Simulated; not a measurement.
Hf$_{16}$NO$_{32}$ (cell charge −2, with a compensating background) (cell with a defect)

Hf$_{16}$NO$_{32}$ (cell charge −2, with a compensating background) (cell with a defect), 49 atoms, a = 8.93 Å, b = 8.93 Å, c = 8.93 Å, α = 107.28°, β = 110.33°, γ = 110.82°.

Spin-polarised.

Level of theory: DFT PBE, scalar-relativistic, plane waves, PAW.

The density is the valence pseudo-density of a PAW calculation; it isn't the true density close to the nuclei.

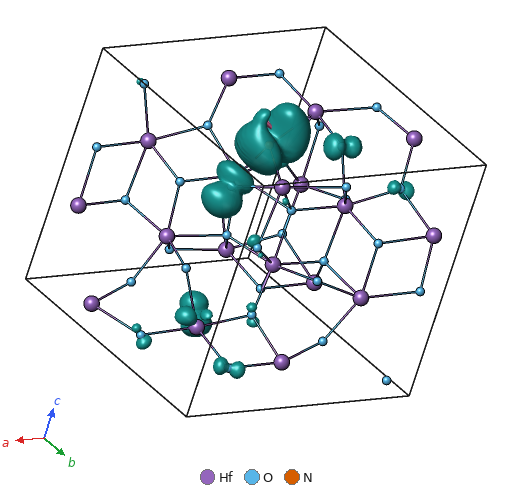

Figure 1. Isosurfaces of the magnetisation density (up minus down) at +0.01 (teal) and −0.01 e/Å³ (pink), seen at an oblique angle. Sticks mark near contacts.

Describe the spin distribution.

The spin density sits on N: +0.5 μB in one cell of 49 atoms, with smaller moments on other sites: O (up to +0.18 μB): with much of the spin spread outside that site. The cell of the calculation (49 atoms) carries 1.0 μB of net spin moment.

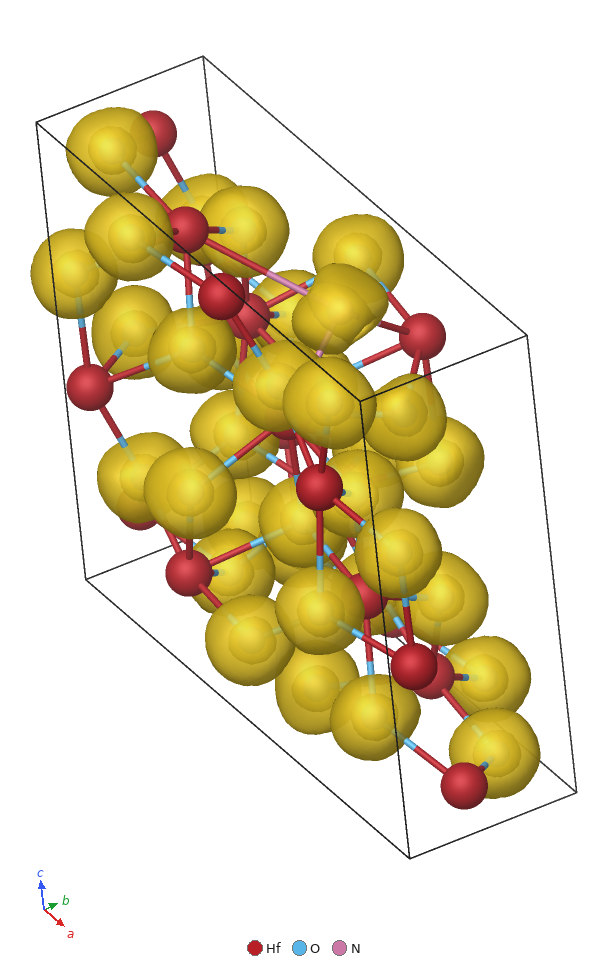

Figure 2. Isosurface of the ELF at 0.75 (yellow), seen slightly off an axis. Core shells and regions of very low density are left out. Sticks mark near contacts.

Identify the bonds, lone pairs and shells in this picture.

The ELF exceeds this value in one region wrapped around N (its valence shell) and 32 regions wrapped around O (the valence shell of each), counted in one cell of 49 atoms. Any copies at cell faces, edges or corners count once.


Hf–O (2.01 Å): the ELF peaks at about 0.85 in the valence shell of O, 0.6 Å from its nucleus, and drops to about 0.20 between the two atoms (no shared electron pair shows on this line). Hf–N (2.03 Å): the ELF peaks at about 0.85 in the valence shell of N, 0.6 Å from its nucleus, and is about 0.30 at the midpoint (no localised pair shows between them).

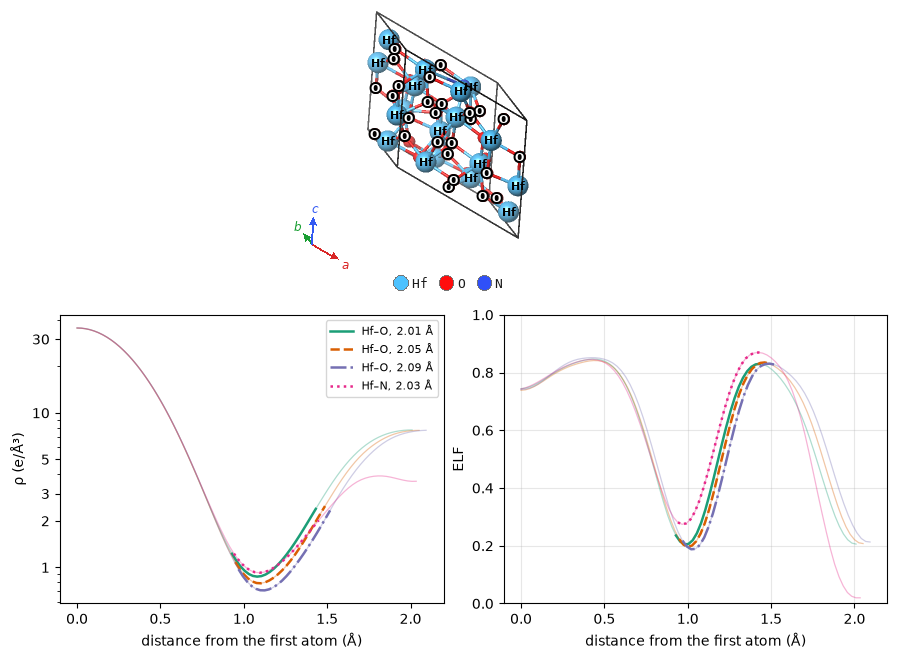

Figure 3. Valence charge density (pseudo) and electron localisation function along straight lines between neighbouring atoms. Thin, pale parts lie inside the atomic spheres. The structure is drawn too.

What can be read from the curves?

Hf–O (2.01 Å): the density is about 0.95 e/Å³ at the midpoint; the ELF peaks at about 0.85 in the valence shell of O, 0.6 Å from its nucleus, and drops to about 0.20 between the two atoms; no shared electron pair shows on this line.
Hf–O (2.05 Å): ρ is about 0.85 e/Å³ halfway; the ELF peaks at about 0.85 in the valence shell of O, 0.6 Å from its nucleus, and drops to about 0.20 between the two atoms; no shared electron pair shows on this line.
Hf–O (2.09 Å): the density is about 0.76 e/Å³ at the midpoint; the ELF peaks at about 0.85 in the valence shell of O, 0.6 Å from its nucleus, and drops to about 0.20 between the two atoms (no shared electron pair shows on this line).
Hf–N (2.03 Å): the density is about 0.99 e/Å³ at the midpoint; the ELF peaks at about 0.85 in the valence shell of N, 0.6 Å from its nucleus, and is about 0.30 at the midpoint: no shared electron pair shows on this line.

Metal or insulator at this level of theory?

It is gapped, with a Kohn–Sham gap of 1.1 eV on the k-point mesh (the band edges may lie off the mesh, which would make the gap smaller).

The PBE relaxation behind this (49 atoms in its input) took 7.3 min on 4 threads of AMD EPYC 9B45 (Zen 5), with a peak memory of 4.3 GiB. The command was `dft run input.yaml --threads 4 --pin off --max-ram 10240MiB --backend cpu --events-out ev --progress --plain --runs-dir out`. The host was shared, so the time is rough. The program was a development build.
